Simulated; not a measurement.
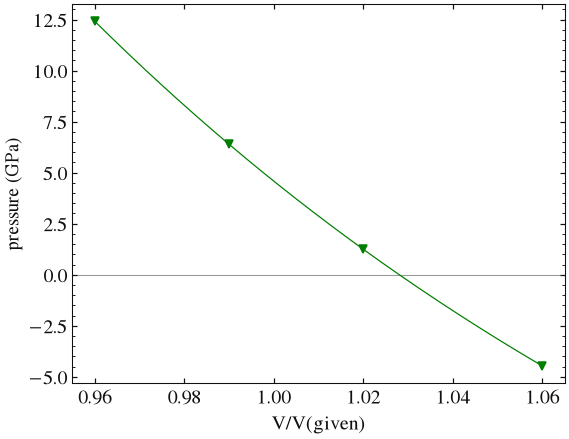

Plotted: pressure against V/V(given) for WS₂, space group R3m (No. 160).

The given structure:
```yaml
crystal:
  lattice:
    - [1.57900, 0.91160, 6.16330]
    - [-1.57900, 0.91160, 6.16330]
    - [0.00000, -1.82330, 6.16330]
  atoms:
    - { symbol: W, position: [0.00000, 0.00000, 0.00000] }
    - { symbol: S, position: [0.75030, 0.75030, 0.75030] }
    - { symbol: S, position: [0.58100, 0.58100, 0.58100] }
```

How it was computed, with an electronic-structure code: periodic Kohn-Sham DFT of a crystal at fixed atoms, scaled to the stated factor times the given cell; pressure positive in compression. Level: PBE.

- method: frozen-core PAW
- relativity: scalar
- k mesh: 13×13×13
- occupations: Fermi–Dirac
- smearing width: 0.08 eV
- wave cutoff: 420 eV
- PAW set: soft_2

V(given) is 17.74 Å³/atom.

From this curve and the settings, what does the calculation give for the largest field gradient Vzz at the same points?

The largest field gradient Vzz rises from −18.188 1e21 V/m² at V/V(given) 0.96 to −16.130 1e21 V/m² at 1.06.

```csv
V/V(given),largest field gradient Vzz (1e21 V/m²)
0.96,-18.188
0.99,-17.534
1.02,-16.911
1.06,-16.130
```

Limits of the calculation: field gradient without spin-orbit coupling on heavy atoms; no spin-orbit coupling on heavy atoms; the atomic fractions, and in a volume scan the shape, are frozen while scaling, which makes layered, chain and framework solids too stiff.

Cost: 4 timed runs behind this (inputs of 3 atoms) needed 10 to 15 s of wall time each, on one thread of Intel Xeon 6975P-C (Granite Rapids). Launch command: `dft run input.yaml --threads 1 --pin off --max-ram 4096MiB --backend cpu --events-out ev --progress --plain --runs-dir out`. The hosts were shared with other jobs. The program was a development build.
